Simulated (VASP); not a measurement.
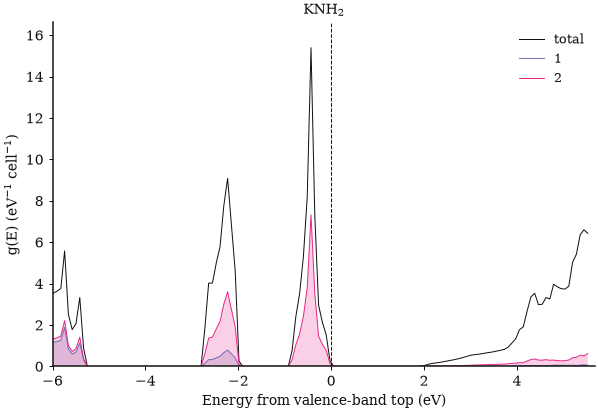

Density of states. Energies are counted from the top of the valence band. The partial curves are projected inside the PAW spheres; the rest of the total lies in parts that aren't drawn and between the spheres.

Structure: KNH2, space group P2_1/m (No. 11), 8 atoms in the cell; a = 4.64 Å, b = 3.95 Å, c = 6.30 Å, α = 90.00°, β = 95.80°, γ = 90.00°.

Level of theory: PBE, VASP PAW PBE potentials, release 64 (H, K_sv, N), no spin polarisation, no spin-orbit coupling, 6×7×4 k mesh in the self-consistent step, 520 eV cutoff; code VASP.

### Assign each number in the legend. The candidates: H s, N p.

1 is H s; 2 is N p.

### Metal or insulator, going by the density of states?

There is a gap; over the k points computed it is 1.86 eV.

The density of states was taken on a 9×11×6 mesh with the tetrahedron method. LDA, GGA and most meta-GGA functionals understate gaps. The cell was derived from a database entry in an earlier step, so it needn't be the measured one.

Run time: the VASP run behind this (8 atoms in its input) took 5.6 min (wall time) on one MPI rank of AMD EPYC 9R45 (Zen 5). Launch command: `mpirun -np 1 vasp_std > vasp.out`. The host was shared, so the time is rough.
